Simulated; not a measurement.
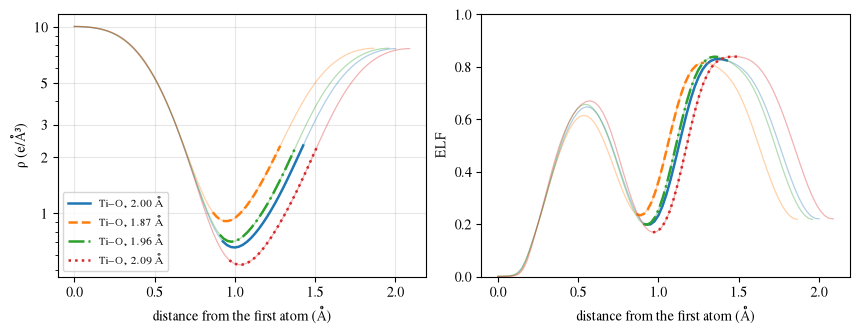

The picture shows: TiO2. Valence electron density and electron localisation function along straight lines between neighbouring atoms. Thin, pale parts lie inside the atomic spheres.

Space group P2₁/c; a cell that goes back to a database of computed crystals (as listed there, or changed since), not necessarily the ambient phase.

The calculation used Kohn-Sham DFT of a periodic cell, PBEsol, built-in PAW.

In a PAW calculation such maps are meaningful between the atoms, not at the nuclei.

```yaml
crystal:
  lattice:
    - [4.78063, 0.00000, -0.00791]
    - [0.00000, 4.86118, 0.00000]
    - [-0.86530, 0.00000, 4.92696]
  atoms:
    - { symbol: Ti, position: [0.27862, 0.05498, 0.21359] }
    - { symbol: Ti, position: [0.72138, 0.55498, 0.28641] }
    - { symbol: Ti, position: [0.72138, 0.94502, 0.78641] }
    - { symbol: Ti, position: [0.27862, 0.44502, 0.71359] }
    - { symbol: O, position: [0.06522, 0.17217, 0.84668] }
    - { symbol: O, position: [0.93478, 0.67217, 0.65332] }
    - { symbol: O, position: [0.93478, 0.82783, 0.15332] }
    - { symbol: O, position: [0.06522, 0.32783, 0.34668] }
    - { symbol: O, position: [0.44376, 0.75860, 0.46945] }
    - { symbol: O, position: [0.55624, 0.25860, 0.03055] }
    - { symbol: O, position: [0.55624, 0.24140, 0.53055] }
    - { symbol: O, position: [0.44376, 0.74140, 0.96945] }
```

> What can be read from the curves?

Ti–O (2.00 Å): the density is about 0.66 e/Å³ at the midpoint; the ELF peaks at about 0.85 in the valence shell of O, 0.6 Å from its nucleus, and is about 0.25 at the midpoint: no localised pair shows between them.
Ti–O (1.87 Å): ρ at the midpoint is about 0.91 e/Å³; the ELF peaks at about 0.80 in the valence shell of O, 0.6 Å from its nucleus, and is about 0.25 at the midpoint (no localised pair shows between them).
Ti–O (1.96 Å): ρ at the midpoint is about 0.71 e/Å³; the ELF peaks at about 0.85 in the valence shell of O, 0.6 Å from its nucleus, and is about 0.25 at the midpoint: no localised pair shows between them.
Ti–O (2.09 Å): the density is about 0.53 e/Å³ at the midpoint; the ELF peaks at about 0.85 in the valence shell of O, 0.6 Å from its nucleus, and is about 0.20 at the midpoint; no localised pair shows between them.

Time and hardware: the PBEsol cell relaxation behind this (12 atoms in its input) took 56 s on 4 threads of Arm Neoverse V1, with a peak memory of 0.62 GiB. The command was `dft run input.yaml --threads 4 --pin off --max-ram 11264MiB --backend cpu --events-out ev --progress --plain --runs-dir out`. The host was shared with other jobs. The program was a development build.
